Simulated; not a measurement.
TlB15P16 (cell with a defect)

```
Tl B P
1.0
    -4.54819   -4.54819    4.54819
     4.54819   -4.54819   -4.54819
     4.54819    4.54819    4.54819
Tl B P
1 15 16
Direct
  0.25000 0.50000 0.25000
  0.99485 0.50000 0.50722
  0.50722 0.24485 0.25000
  0.25000 0.24485 0.50722
  0.99278 0.24278 0.73764
  0.75000 0.50000 0.75000
  0.50722 0.50000 0.99485
  0.99485 0.75722 0.25000
  0.75000 0.00000 0.25000
  0.50515 0.01236 0.50515
  0.25000 0.00000 0.75000
  0.99278 0.98764 0.99278
  0.73764 0.24278 0.99278
  0.76236 0.75515 0.50515
  0.50515 0.75515 0.76236
  0.25000 0.75722 0.99485
  0.25000 0.79833 0.25000
  0.00727 0.75456 0.50456
  0.54833 0.50000 0.25000
  0.25000 0.50000 0.54833
  0.99544 0.50000 0.75272
  0.74728 0.74273 0.74728
  0.50456 0.75456 0.00727
  0.99544 0.00272 0.25000
  0.75272 0.24544 0.25000
  0.50456 0.25727 0.50456
  0.25000 0.24544 0.75272
  0.95167 0.20167 0.95167
  0.75272 0.50000 0.99544
  0.74728 0.99728 0.49273
  0.49273 0.99728 0.74728
  0.25000 0.00272 0.99544
```

Theory: DFT PBE, scalar-relativistic, plane waves, PAW.

In a PAW calculation such maps are meaningful between the atoms, not at the nuclei.

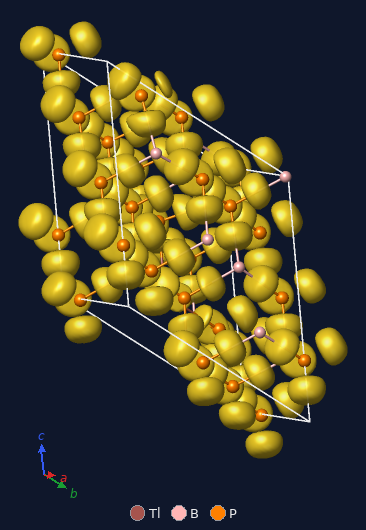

Figure 1. Isosurface of the ELF at 0.8 (yellow), seen at an oblique angle. Only the valence region is drawn (cores and ρ < 0.01 e/Å³ removed). Sticks mark near contacts.

Identify the bonds, lone pairs and shells in this picture.

At this value the surface marks out 60 regions between bonded B–P atoms (shared pairs) and four lobes of the valence shell of P pointing towards Tl (polar bonds), counted in one cell of 32 atoms. Any copies at cell faces, edges or corners count once. Profiles from the grid: B–P (1.93 Å): the ELF peaks at about 0.95 between the atoms; localised, covalent bonding. Tl–P (2.35 Å): the ELF peaks at about 0.90 in the valence shell of P, 0.7 Å from its nucleus, and is about 0.50 at the midpoint.

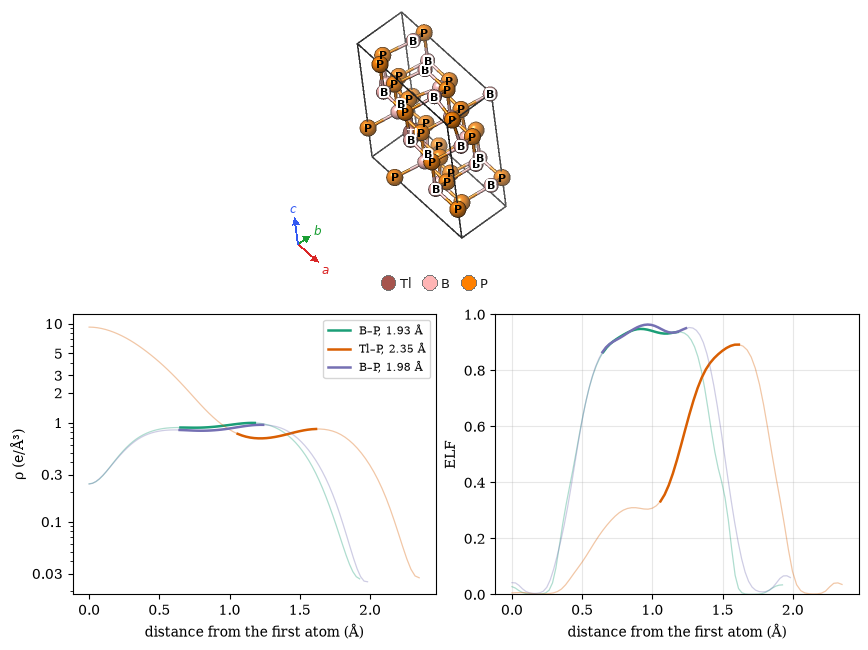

Figure 2. Valence pseudo-density and electron localisation function along straight lines between neighbouring atoms. Thin, pale parts lie inside the atomic spheres. The structure is drawn too.

Compare the contacts.

B–P (1.93 Å): ρ is about 0.93 e/Å³ halfway; the ELF peaks at about 0.95 between the atoms, as expected for localised, covalent bonding.
Tl–P (2.35 Å): ρ at the midpoint is about 0.7 e/Å³; the ELF peaks at about 0.90 in the valence shell of P, 0.7 Å from its nucleus, and is about 0.50 at the midpoint.
B–P (1.98 Å): the density is about 0.87 e/Å³ at the midpoint; the ELF peaks at about 0.95 between the atoms: a covalent bond.

Metal or insulator at this level of theory?

It is gapped, with a Kohn–Sham gap of 0.40 eV at the computed k-points (the band edges may lie off the mesh, which would make the gap smaller).

The PBE relaxation behind this (32 atoms in its input) took 22 s on 4 threads of Intel Xeon Platinum 8581C (Emerald Rapids), with a peak memory of 1.1 GiB. The command was `dft run input.yaml --threads 4 --pin off --max-ram 8192MiB --backend cpu --events-out ev --progress --plain --runs-dir out`. The host was shared, and the program was a development build.
